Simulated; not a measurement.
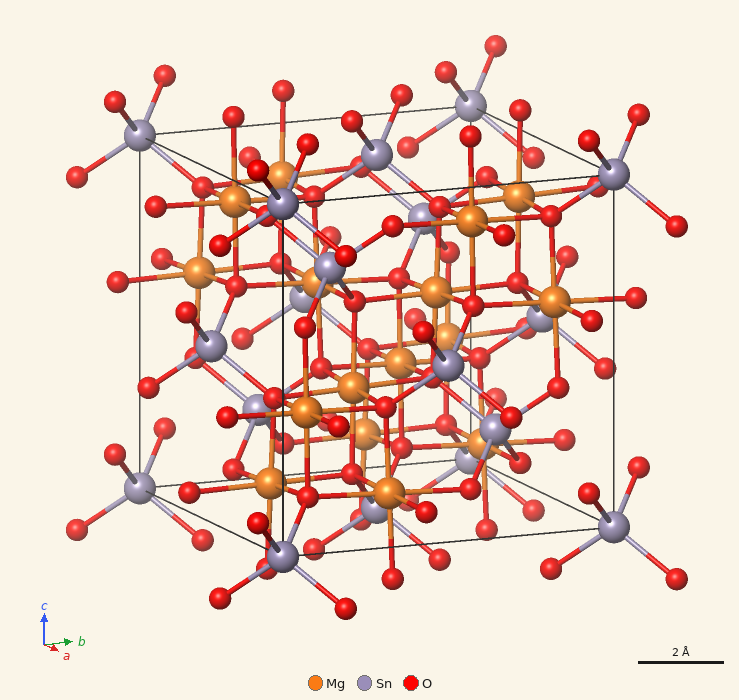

A ball-and-stick rendering, viewed slightly off an axis. The conventional unit cell is drawn as a box. A few atoms beyond the faces are included.

Mg₂SnO₄, spinel, space group Fd-3m (No. 227), a = 8.572 Å, b = 8.572 Å, c = 8.572 Å, α = 90.00°, β = 90.00°, γ = 90.00°. The structure was taken from a structure listed in the Materials Project. Earlier steps of the study, as a rule a relaxation of our own, may have changed the cell and positions, so they can lie some per cent off the listed ones. It went into a calculation with the program.

This one geometry was computed with an electronic-structure code (DFT, plane waves, PAW) at five levels of theory: PBE with spin-orbit coupling, PBE0, HSE06, PBE and r2SCAN. It was relaxed beforehand with r2SCAN.

Q: Which level gives the highest pressure at this volume, and what does that say about its equilibrium volume?

A: Highest: PBE with spin-orbit coupling (5.6 GPa) and PBE (5.6 GPa), which points to the largest equilibrium volume. Lowest, with the smallest volume: PBE0 (-0.7 GPa) and HSE06 (-0.7 GPa). Levels within 0.5 GPa of each other can't be told apart.

Q: How does the band gap change with the level of theory?

A: PBE with spin-orbit coupling: a gap of 2.15 eV, direct; PBE: a gap of 2.15 eV, direct; r2SCAN: a gap of 2.73 eV, direct; HSE06: a gap of 3.77 eV, direct; PBE0: a gap of 4.49 eV, direct.

Q: Collect the results in a table.

A:
| level | cutoff (eV) | k-mesh of the run's cell | gap (eV) | pressure (GPa) |
| --- | --- | --- | --- | --- |
| PBE with spin-orbit coupling | 420 | 6×6×6 | 2.15 | 5.6 |
| PBE0 | 420 | 4×4×4 | 4.49 | -0.7 |
| HSE06 | 420 | 4×4×4 | 3.77 | -0.7 |
| PBE | 420 | 6×6×6 | 2.15 | 5.6 |
| r2SCAN | 500 | 6×6×6 | 2.73 | 0.0 |

Gaps are taken on the k-mesh, the band path or extra points of each run.

Time and hardware: 5 timed runs behind this (inputs of 14 atoms) took 4.1 to 72 s of wall time each (median 7.5 s), on one NVIDIA H100 GPU, with 2 threads of AMD EPYC 7R13 (Zen 3). For example: r2SCAN single point, 4.1 s; PBE band structure, 4.5 s; HSE06 single point, 58 s; PBE0 single point, 72 s. This isn't a like-for-like benchmark. The hosts were shared, and the program was a development build.
